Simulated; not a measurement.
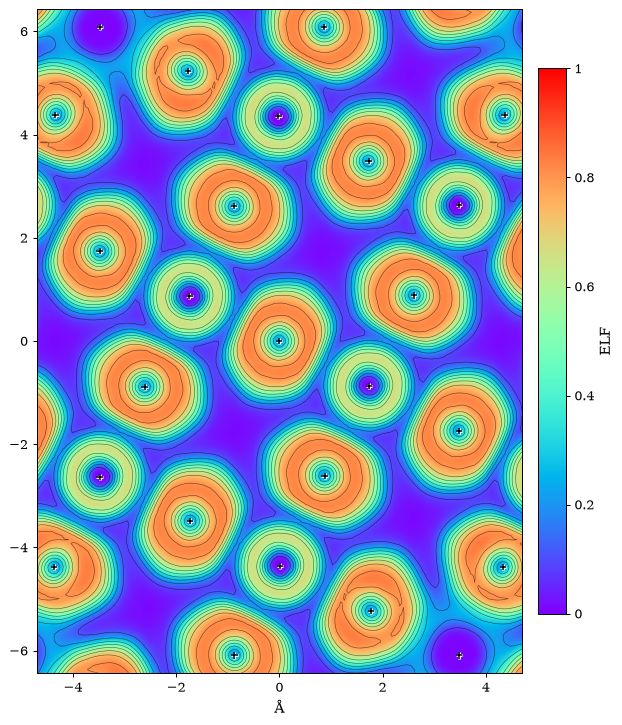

The ELF on a plane through atoms (crosses mark nuclei in the plane).

All numbers below come from DFT PBEsol, scalar-relativistic, plane waves, PAW.

Candidates:
A. ScGa15As16 (cell with a defect), a = 9.80 Å, b = 9.80 Å, c = 9.80 Å, α = 109.47°, β = 109.47°, γ = 109.47°. 
B. Sr7Ti6GeO21 (cell with a defect), a = 6.74 Å, b = 8.70 Å, c = 8.70 Å, α = 113.58°, β = 104.96°, γ = 104.96°. Computed without spin polarisation.
C. Hf5Si6GeO24 (cell with a defect), a = 6.58 Å, b = 6.58 Å, c = 10.09 Å, α = 109.04°, β = 109.04°, γ = 90.00°. 

> Which candidate gave the map?

Candidate B: Sr7Ti6GeO21 on the (101) plane of the calculation cell, which holds Ge, Ti and O. Ge–O (1.91 Å): the ELF peaks at about 0.80 in the valence shell of O, 0.6 Å from its nucleus, and is about 0.45 at the midpoint. Ti–O (1.95 Å): the ELF peaks at about 0.85 in the valence shell of O, 0.6 Å from its nucleus, and is about 0.20 at the midpoint; no shared electron pair shows on this line.

Time and hardware: 3 timed runs behind this (PBEsol relaxation; inputs of 32 to 36 atoms) took 18 to 43 s of wall time each, on 8 threads of Arm Neoverse V1 or Arm Neoverse V2. The hosts were shared with other jobs. The program was a development build.
